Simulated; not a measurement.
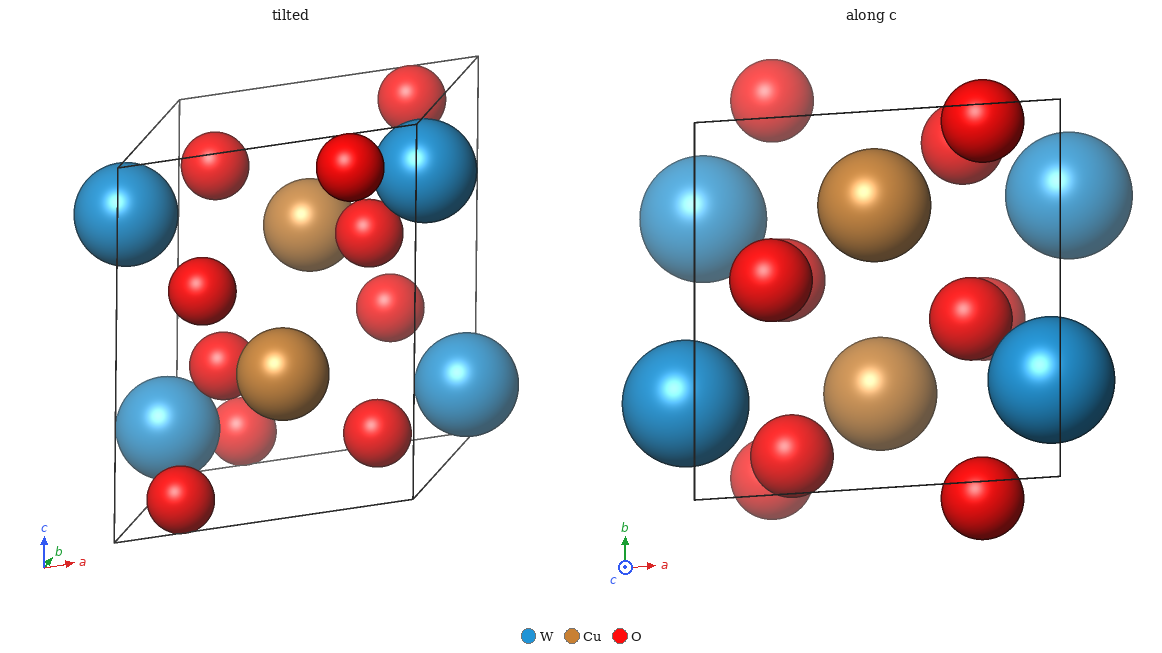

View slightly off an axis and along the c axis, drawn as a spheres-only model. The lines enclose the conventional unit cell; boundary atoms appear with their images.

CuWO4, space group P-1 (No. 2), a = 4.86 Å, b = 4.93 Å, c = 6.06 Å, α = 87.22°, β = 79.72°, γ = 85.86°.

Computational set-up: DFT, PAW plane waves, PBE+U, E_cut = 420 eV, k-points about 0.36 Å⁻¹ apart, cold smearing of 0.057 eV, U_eff = 4.75 eV on Cu d, collinear spins. The state is antiferromagnetic, in a cell of 12 atoms.

**Metal or not?**

A semiconductor at this level, with a gap of 1.53 eV on the k-mesh (the true edges may lie between mesh points, so the gap can be somewhat smaller).

Origin of the cell: a measured structure from the Crystallography Open Database, scaled to 103.8 % of the listed volume. It is drawn as it came out of a relaxation with the program, DFT, PAW plane waves, PBE+U.

The run behind this (12 atoms in its input) needed 10 min of wall time on 2 threads of Arm Neoverse V2, with a peak memory of 0.75 GiB. The host was shared, so the time is rough. The program was a development build.
